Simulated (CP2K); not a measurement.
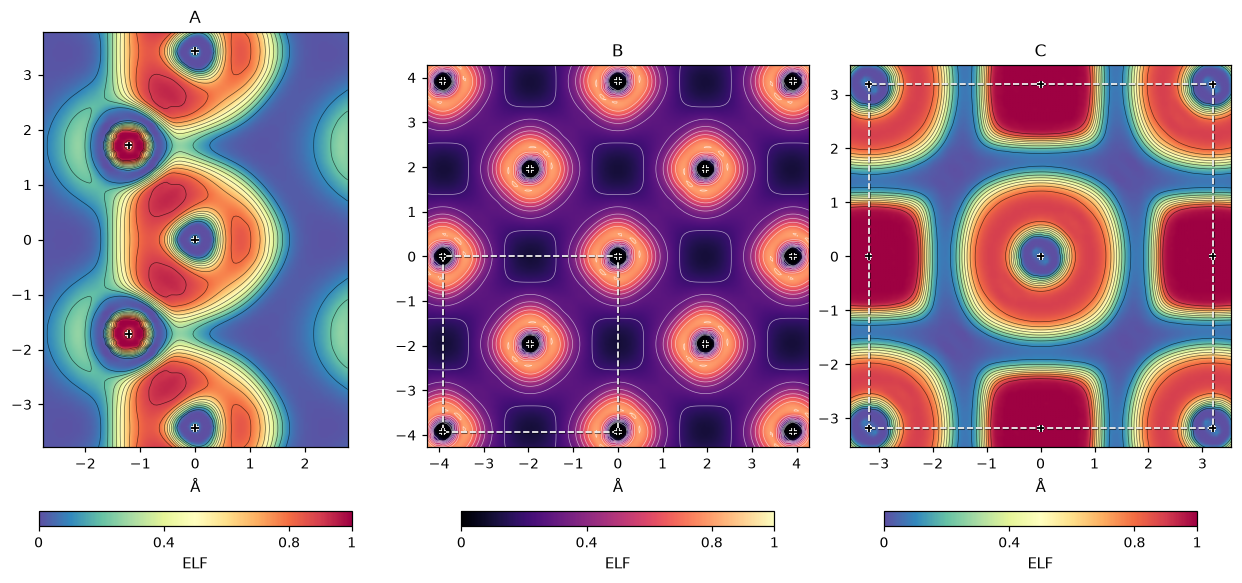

The electron localisation function of 3 systems, each on a plane through atoms (crosses mark nuclei in the plane).

These are results of Kohn-Sham DFT of a periodic cell, PBE, GTH-PBE with UZH-TZVP basis in CP2K, not measurements.

System 1: BeS, the (011) plane of the conventional cell. Space group F-43m; computed pressure about 3 GPa in this cell.

System 2: CsH, the (001) plane of the conventional cell. Space group Fm-3m.

```
Cs H
1.0
     4.50851    2.60299   -3.68119
     0.00000    5.20598    3.68119
     4.50851   -2.60299    3.68119
Cs H
4 4
Direct
  0.00000 0.00000 0.00000
  0.00000 0.50000 0.50000
  0.50000 0.50000 0.00000
  0.50000 0.00000 0.50000
  0.00000 0.50000 0.00000
  0.00000 0.00000 0.50000
  0.50000 0.00000 0.00000
  0.50000 0.50000 0.50000
```

System 3: Pt, the (100) plane of the conventional cell. Space group Fm-3m; computed pressure about 10 GPa in this cell.

```xyz
4
Lattice="2.7731 1.6011 -2.2643 0.0000 3.2021 2.2643 2.7731 -1.6011 2.2643" Properties=species:S:1:pos:R:3 pbc="T T T"
Pt    0.0000    0.0000    0.0000
Pt    1.3866    0.8005    2.2643
Pt    1.3866    2.4016    0.0000
Pt    2.7731    0.0000    0.0000
```

Which map belongs to which system?

Panel A is system 1, BeS: the plane holds S and Be. Be–S (2.10 Å): the ELF peaks at about 0.95 between the atoms (a shared but strongly polarised pair). Panel B is system 3, Pt: the plane holds Pt. Pt–Pt (2.77 Å): the ELF is about 0.25 at the midpoint: no localised pair shows between them. Panel C is system 2, CsH: the plane holds Cs and H. Cs–H (3.19 Å): the ELF climbs to about 1 towards the hydrogen.

Run times: 3 timed runs behind this (PBE single point) took 18 to 79 s of wall time each, on one thread of Arm Neoverse V1 or Arm Neoverse V2. Launch command of the longest: `OMP_NUM_THREADS=1 cp2k.psmp -i pt_scf.inp -o pt_scf.out`. The hosts were shared, so the times are rough.
